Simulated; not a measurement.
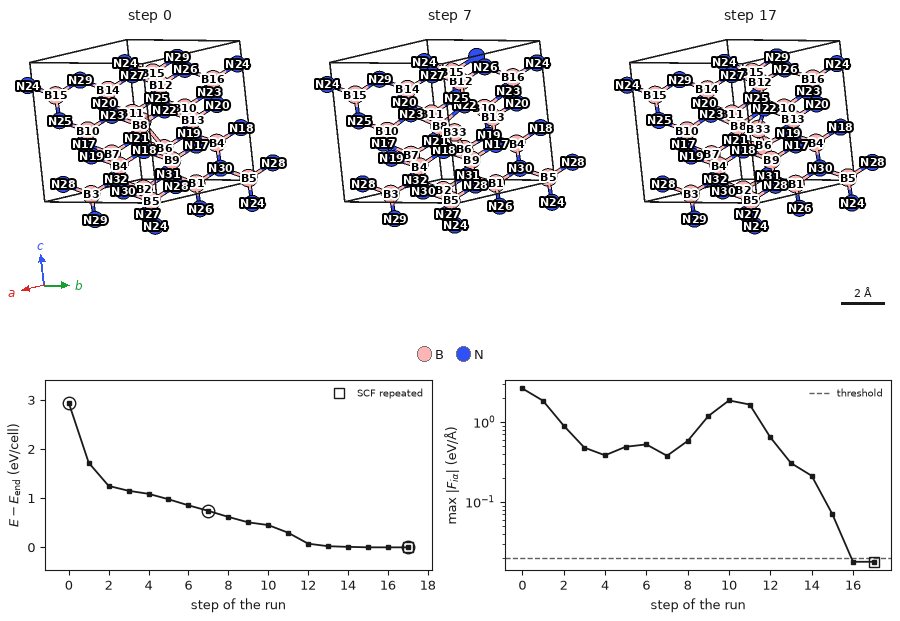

Frames of a relaxation of a defect cell of composition B17N16, marked on the history of the run. A ball-and-stick model of the cell of the calculation (origin shifted), seen from a free direction.

Case: B interstitial, charge +0, atoms relaxed.

Method: DFT PBE+D3(BJ), scalar-relativistic, plane waves, PAW. (plane-wave cutoff 420 eV; k-point mesh 2 × 2 × 2; occupations gaussian; smearing width 0.02 eV; mesh shifted by (0.5, 0.5, 0.5); collinear spin; atoms relaxed in a fixed cell; force threshold 0.02 eV/Å; at most 60 steps)

Q: Describe the path.

A: B33 moves most: 0.94 Å roughly along [0 2 −1]. Largest moves by element: B 0.94 Å, N 0.17 Å. The cell stays as it was. Some distances before and after: B13–B33 2.964 → 2.219 Å, B14–B33 2.347 → 3.091 Å, N21–B33 1.821 → 2.494 Å, B6–B33 2.097 → 1.712 Å. Among the angles between lasting bonds that change: B6–B33–N22 112.0° → 156.5°, N21–B6–B33 58.5° → 100.6°, N23–B8–B33 78.7° → 112.4°. Over 16 accepted moves (17 points after the start) the energy falls by 2.942 eV per cell of the calculation. Largest force component: 2.6 eV/Å at the start, 0.018 eV/Å at the end. 1 step only repeated the SCF at the same geometry. The run took 2.2 min on 4 threads of Intel(R) Xeon(R) 6975P-C (Granite Rapids), with other jobs on the host, peak memory 0.97 GiB. From step 0 to 7: B33 moves most (0.83 Å), energy −2.199 eV per cell of the calculation. From step 7 to 17: B6 moves most (0.38 Å), energy −0.743 eV per cell of the calculation.

Limits of the set-up: the periodic images lie only 6.7 Å apart, so the values are limited by the cell's size.
